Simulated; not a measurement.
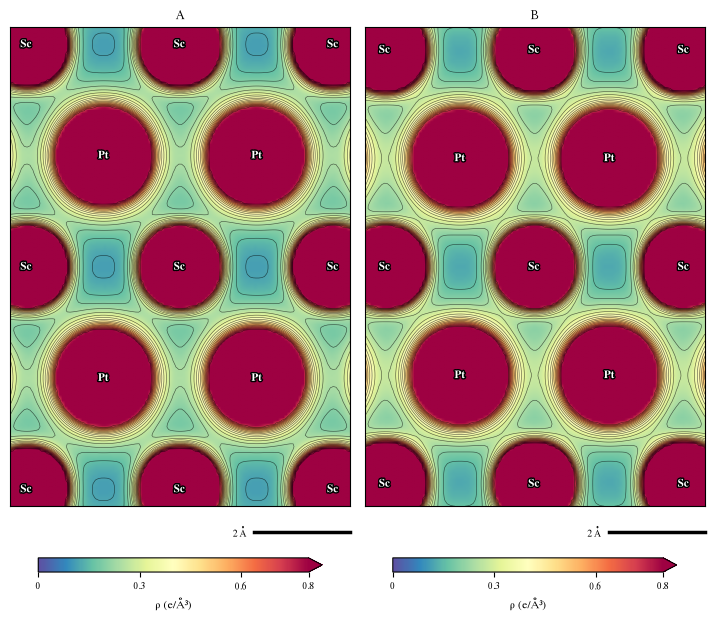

ScPt. The valence charge density (pseudo) of two cells that differ in size, on the (101̄) plane of each (indices in the axes of the calculation cell), at one length scale and on one colour scale: A has 17.0 Å³ an atom and B 15.8.

Space group P4/mmm; computed without spin polarisation.

Theory: DFT PBEsol, scalar-relativistic, plane waves, PAW.

> What changes from the larger cell to the smaller?

From the larger cell to the smaller, the shortest Pt–Pt contact goes from 3.19 to 3.11 Å, and the density at its midpoint from 0.24 to 0.28 e/Å³; Sc–Sc goes from 3.19 to 3.11 Å, and the density at its midpoint from 0.11 to 0.13 e/Å³; Sc–Pt goes from 2.81 to 2.74 Å, and the density at its midpoint from 0.28 to 0.31 e/Å³; the pressure goes from 2.6 to 17 GPa.

Timing: of two timed runs behind this (PBEsol single point; inputs of 2 atoms), the shorter needed 9.5 s of wall time and the longer 9.8 s, on one thread of Arm Neoverse V2. The hosts were shared, and the program was a development build.
